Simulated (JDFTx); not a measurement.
Single-point calculation at one volume of an equation of state of KI

- system: KI (Fm-3m, 2 atoms in the cell)
- method: Kohn-Sham DFT of a periodic cell, r2SCAN, SG15-PBE-1.2, no spin polarisation (JDFTx 1.7.0 (patched build))

The structure derives from an entry of the Crystallography Open Database. The run did not end well. It belongs to a series of runs on one base structure; here: volume scaled by 0.94.

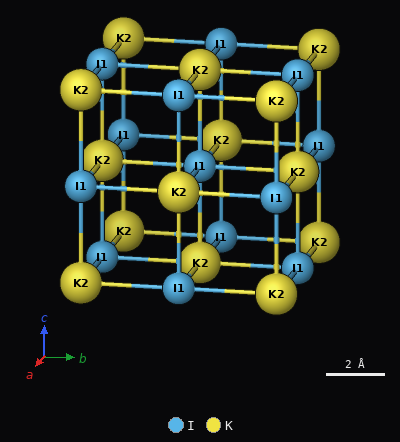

**Figure 1.** The input geometry (ball-and-stick view of the cell 4 times as large as that of the calculation, set on its symmetry axes, seen slightly off an axis; atoms are numbered from 1 in the order of the input). An atom can appear more than once, as a periodic image. Near neighbours in the periodic cell (some may lie outside the picture): I has 6 K at 3.46 Å; K has 6 I at 3.46 Å.

## Input file
```
include KI.lattice
coords-type Lattice
include KI.ionpos

ion-species pseudo/I.upf
ion-species pseudo/K.upf
elec-cutoff 40 320
elec-ex-corr mgga-x-r2scan mgga-c-r2scan
kpoint-folding 4 4 4
elec-smearing Fermi 0.0018374661
elec-n-bands 19
electronic-SCF nIterations 100 energyDiffThreshold 1e-09
electronic-minimize nIterations 30 energyDiffThreshold 1e-7
forces-output-coords Cartesian

dump-name run.$VAR
dump End Ecomponents EigStats BandEigs Kpoints Forces Stress
```

## File KI.lattice
```
lattice \
    0.0000000000     6.5396945369     6.5396945369 \
    6.5396945369     0.0000000000     6.5396945369 \
    6.5396945369     6.5396945369     0.0000000000
```

## File KI.ionpos
```
ion I      0.5000000000     0.5000000000     0.5000000000 1
ion K      0.0000000000     0.0000000000     0.0000000000 1
```

Machine: 1 thread of Intel Xeon @ 2.90GHz (Ice Lake), 192 GiB of memory available, shared host.

Run as:
```bash
jdftx -c 1 -i KI.in -o KI.out
```

## Log
```
*************** JDFTx 1.7.0 (patched build) ***************

Input parsed successfully to the following command list (including defaults):
[... the input with its defaults ...]

---------- Setting up symmetries ----------

Found 48 point-group symmetries of the bravais lattice
Found 48 space-group symmetries with basis
Applied RMS atom displacement 0 bohrs to make symmetries exact.

---------- Initializing the Grid ----------
R =
[            0      6.53969      6.53969  ]
[      6.53969            0      6.53969  ]
[      6.53969      6.53969            0  ]
unit cell volume = 559.374
G =
[  -0.480388   0.480388   0.480388  ]
[   0.480388  -0.480388   0.480388  ]
[   0.480388   0.480388  -0.480388  ]
Minimum fftbox size, Smin = [  76  76  76  ]
Chosen fftbox size, S = [  80  80  80  ]

---------- Initializing tighter grid for wavefunction operations ----------
R =
[            0      6.53969      6.53969  ]
[      6.53969            0      6.53969  ]
[      6.53969      6.53969            0  ]
unit cell volume = 559.374
G =
[  -0.480388   0.480388   0.480388  ]
[   0.480388  -0.480388   0.480388  ]
[   0.480388   0.480388  -0.480388  ]
Minimum fftbox size, Smin = [  56  56  56  ]
Chosen fftbox size, S = [  56  56  56  ]

---------- Exchange Correlation functional ----------
Initialized LibXC exchange functional 'Re-regularized SCAN exchange by Furness et al'
Initialized LibXC correlation functional 'Re-regularized SCAN correlation by Furness et al'

---------- Setting up pseudopotentials ----------
Width of ionic core gaussian charges (only for fluid interactions / plotting) set to 0

Reading pseudopotential file 'pseudo/I.upf':
  'I' pseudopotential, 'PBE' functional
  Generated using ONCVPSP code by D. R. Hamann
  17 valence electrons, 0 orbitals, 6 projectors, 602 radial grid points, with lMax = 2
  Core radius for overlap checks: 2.82 bohrs.

Reading pseudopotential file 'pseudo/K.upf':
  'K' pseudopotential, 'PBE' functional
  Generated using ONCVPSP code by D. R. Hamann
  9 valence electrons, 0 orbitals, 6 projectors, 602 radial grid points, with lMax = 2
  Core radius for overlap checks: 2.06 bohrs.

Initialized 2 species with 2 total atoms.

Folded 1 k-points by 4x4x4 to 64 k-points.

---------- Setting up k-points, bands, fillings ----------
Reduced to 8 k-points under symmetry.
Computing the number of bands and number of electrons
Calculating initial fillings.
nElectrons:  26.000000   nBands: 19   nStates: 8

----- Setting up reduced wavefunction bases (one per k-point) -----
average nbasis = 6761.734 , ideal nbasis = 6759.061

---------- Setting up ewald sum ----------
Optimum gaussian width for ewald sums = 2.970216 bohr.
Real space sum over 1331 unit cells with max indices [  5  5  5  ]
Reciprocal space sum over 2197 terms with max indices [  6  6  6  ]

---------- Allocating electronic variables ----------
Initializing wave functions:  (No orbitals for LCAO)  bandwidth-limited random numbers

Setting the auxilliary hamiltonian equal to the subspace hamiltonian.

-------- Electronic minimization -----------
Will mix electronic and kinetic density at each iteration.
	FillingsUpdate:  mu: +0.844343133  nElectrons: 26.000000
	FillingsUpdate:  mu: -0.471934880  nElectrons: 26.000000
SCF: Cycle:  0   F: -112.101148956542033   dF: -4.444e+01   |Residual|: 4.834e+00   |deigs|: 2.150e+00
	FillingsUpdate:  mu: -0.200000000  nElectrons: 26.000000
SCF: Cycle:  1   F: -119.745319118892638   dF: -7.644e+00   |Residual|: 8.619e+00   |deigs|: 5.912e-01
	FillingsUpdate:  mu: -1.484894729  nElectrons: 26.000000
SCF: Cycle:  2   F: -104.440870485679895   dF: +1.530e+01   |Residual|: 1.897e+01   |deigs|: 7.531e-01
	FillingsUpdate:  mu: -1.473784655  nElectrons: 26.000000
SCF: Cycle:  3   F: -100.888788413423939   dF: +3.552e+00   |Residual|: 2.283e+01   |deigs|: 7.571e-02
	FillingsUpdate:  mu: -0.438774594  nElectrons: 26.000000
SCF: Cycle:  4   F: -117.232466372974386   dF: -1.634e+01   |Residual|: 1.408e+01   |deigs|: 7.240e-01
	FillingsUpdate:  mu: -0.584746599  nElectrons: 26.000000
SCF: Cycle:  5   F: -101.018781920678862   dF: +1.621e+01   |Residual|: 2.171e+01   |deigs|: 2.169e-01
	FillingsUpdate:  mu: -0.036456547  nElectrons: 26.000000
SCF: Cycle:  6   F: -99.693612527989416   dF: +1.325e+00   |Residual|: 6.868e+00   |deigs|: 1.355e+00
	FillingsUpdate:  mu: +0.271275573  nElectrons: 26.000000
SCF: Cycle:  7   F: -124.231564712777711   dF: -2.454e+01   |Residual|: 5.381e+00   |deigs|: 5.889e-01
	FillingsUpdate:  mu: +0.100000000  nElectrons: 26.000000
SCF: Cycle:  8   F: -126.513384823193462   dF: -2.282e+00   |Residual|: 4.988e+00   |deigs|: 1.381e-01
	FillingsUpdate:  mu: +0.214709486  nElectrons: 26.000000
SCF: Cycle:  9   F: -127.250739521407141   dF: -7.374e-01   |Residual|: 3.129e+00   |deigs|: 2.830e-01
	FillingsUpdate:  mu: -0.000000000  nElectrons: 26.000000
[... 80 further cycles ...]
SCF: Cycle: 90   F: -58.355665922248193   dF: -4.351e+02   |Residual|: 7.460e+00   |deigs|: 1.855e+01
	FillingsUpdate:  mu: +0.531359469  nElectrons: 26.000000
SCF: Cycle: 91   F: -104.356268823232995   dF: -4.600e+01   |Residual|: 5.899e+00   |deigs|: 1.129e+00
	FillingsUpdate:  mu: +0.317694149  nElectrons: 26.000000
SCF: Cycle: 92   F: -122.856313376682692   dF: -1.850e+01   |Residual|: 3.478e+00   |deigs|: 4.077e-01
	FillingsUpdate:  mu: +0.221496225  nElectrons: 26.000000
SCF: Cycle: 93   F: -127.253929000950876   dF: -4.398e+00   |Residual|: 7.350e-01   |deigs|: 2.127e-01
	FillingsUpdate:  mu: +0.226098933  nElectrons: 26.000000
SCF: Cycle: 94   F: -127.539698806278096   dF: -2.858e-01   |Residual|: 1.130e-01   |deigs|: 2.923e-02
	FillingsUpdate:  mu: +0.224558818  nElectrons: 26.000000
SCF: Cycle: 95   F: -127.549746226455454   dF: -1.005e-02   |Residual|: 2.397e-01   |deigs|: 3.654e-03
	FillingsUpdate:  mu: +0.222645484  nElectrons: 26.000000
SCF: Cycle: 96   F: -127.549889599676845   dF: -1.434e-04   |Residual|: 2.805e-01   |deigs|: 3.340e-03
	FillingsUpdate:  mu: +0.221940286  nElectrons: 26.000000
SCF: Cycle: 97   F: -127.549670276580898   dF: +2.193e-04   |Residual|: 2.986e-01   |deigs|: 2.607e-03
	FillingsUpdate:  mu: +0.221627764  nElectrons: 26.000000
SCF: Cycle: 98   F: -127.548259226436699   dF: +1.411e-03   |Residual|: 3.679e-01   |deigs|: 1.146e-02
	FillingsUpdate:  mu: +0.221006195  nElectrons: 26.000000
SCF: Cycle: 99   F: -127.548546871226392   dF: -2.876e-04   |Residual|: 3.528e-01   |deigs|: 2.582e-03
SCF: None of the convergence criteria satisfied after 100 iterations.

WARNING: filled levels still moved by 2.7e-03 Eh in the last cycle and may be farther than that from their end: converge the SCF further.
Setting wave functions to eigenvectors of Hamiltonian

# Stress tensor in Cartesian coordinates [Eh/a0^3]:
[  0.000654052            0            0  ]
[            0  0.000654052            0  ]
[            0            0  0.000654052  ]

# Ionic positions in lattice coordinates:
ion I   0.500000000000000   0.500000000000000   0.500000000000000 1
ion K   0.000000000000000   0.000000000000000   0.000000000000000 1

# Forces in Cartesian coordinates:
force I   0.000000000000000  -0.000000000000000   0.000000000000000 1
force K  -0.000000000000000  -0.000000000000000   0.000000000000000 1

# Energy components:
   Eewald =      -77.5975551584272125
       EH =       37.0988912015772598
     Eloc =     -104.5624184085755672
      Enl =      -21.3261457698643717
      Exc =      -14.0003134738163126
       KE =       52.8389947378798368
-------------------------------------
     Etot =     -127.5485468712263923
       TS =        0.0000000000000001
-------------------------------------
        F =     -127.5485468712263923

IonicMinimize: Iter:   0  F: -127.548546871226392  |grad|_K:  7.856e-39
IonicMinimize: Converged (|grad|_K<1.000000e-04).

Dumping 'run.eigStats' ...
	eMin: -1.466843 at state 6 ( [ +0.000000 +0.500000 +0.500000 ] spin 0 )
	HOMO: +0.099654 at state 0 ( [ +0.000000 +0.000000 +0.000000 ] spin 0 )
	mu  : +0.221006
	LUMO: +0.276524 at state 0 ( [ +0.000000 +0.000000 +0.000000 ] spin 0 )
	eMax: +0.502338 at state 7 ( [ +0.250000 +0.500000 -0.250000 ] spin 0 )
	HOMO-LUMO gap: +0.176870
	Optical gap  : +0.176870 at state 0 ( [ +0.000000 +0.000000 +0.000000 ] spin 0 )
WARNING: the last solve of the electrons (or of bands or displaced states from it) ended unconverged.
Done!
```

## Outcome

| quantity | value |
| --- | --- |
| outcome | not converged |
| space group (tolerance 0.01 Å) | Fm-3m (225) |
| electrons treated | 26 |
| free energy | −3470.7728 eV |
| gap on the k-point mesh | 4.81 eV |
| pressure | −19.24 GPa |
| largest force (length of the vector) | under 0.001 eV/Å |
| wall time | 20 min |
| peak memory | 0.35 GiB |

## What went wrong

The run did not converge. Its last values are not results. Further notes kept with the run: electrons: none of the convergence criteria satisfied. Notes on the run: WARNING: filled levels still moved by 2.7e-03 Eh in the last cycle and may be farther than that from their end: converge the SCF further; WARNING: the last solve of the electrons (or of bands or displaced states from it) ended unconverged. Points of doubt noted for this run: coarse mesh; metagga forces on grid.
